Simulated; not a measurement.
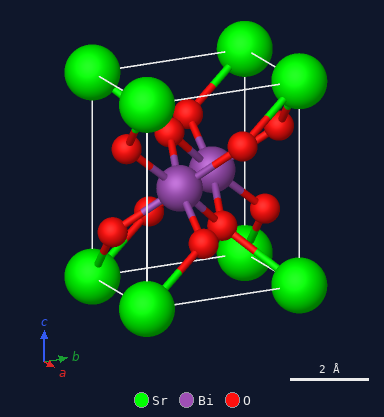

We look at a ball-and-stick model of the crystal slightly off an axis. Thin lines show the conventional unit cell, with boundary atoms drawn in all their periodic places. Cell: a = 5.57 Å, b = 5.57 Å, c = 5.37 Å, α = 90.00°, β = 90.00°, γ = 120.00°.

About the cell: it is a structure as deposited in the Crystallography Open Database, scaled to 101.5 % of the listed volume, and it is unrelaxed. An electronic-structure calculation with the program was run on it.

> Describe the crystal.

The solid is SrBi₂O₆. The atoms follow space group P-31m (No. 162); the Bravais lattice is primitive hexagonal. The cell has 9 atoms, namely 1 Sr, 2 Bi, 6 O. Each Sr has six O in an octahedral arrangement at about 2.5 Å. Bi sits among six O in a distorted octahedral arrangement at about 2.1 Å. The coordination shell of O holds two Bi and one Sr (about 2.1 Å to Bi, 2.5 Å to Sr). Some metal-metal contacts may not be counted. With all bonds counted the structure is a three-dimensional framework. Leaving out the bonds to Sr, what remains is BiO3 layers parallel to (001).

Computational set-up: DFT, PAW plane waves, PBE, a 420 eV plane-wave basis, k-points about 0.26 Å⁻¹ apart, Fermi-Dirac smearing of 0.011 eV, no spin polarisation.

> What does the calculation say: metal or gapped?

A semiconductor at this level, with a gap of 1.38 eV on the k-mesh.

> What net charge does each kind of atom have (Bader)?

Sr +1.68 e; Bi +2.43 e; O -1.09 e.

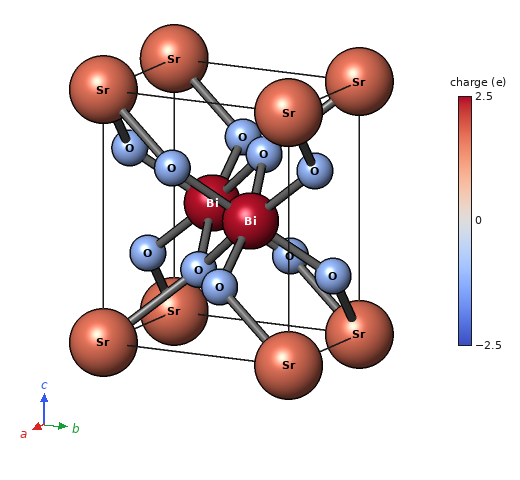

The atoms coloured by those charges. The run's cell of 9 atoms is drawn, so axes and origin can differ from the first picture.

> Is the structure in equilibrium?

No. The largest force is 0.08 eV/Å, on O. The pressure is 3.2 GPa, so the cell would expand.

The run behind this (9 atoms in its input) took 87 s on one thread (processor not recorded). The program was a development build.
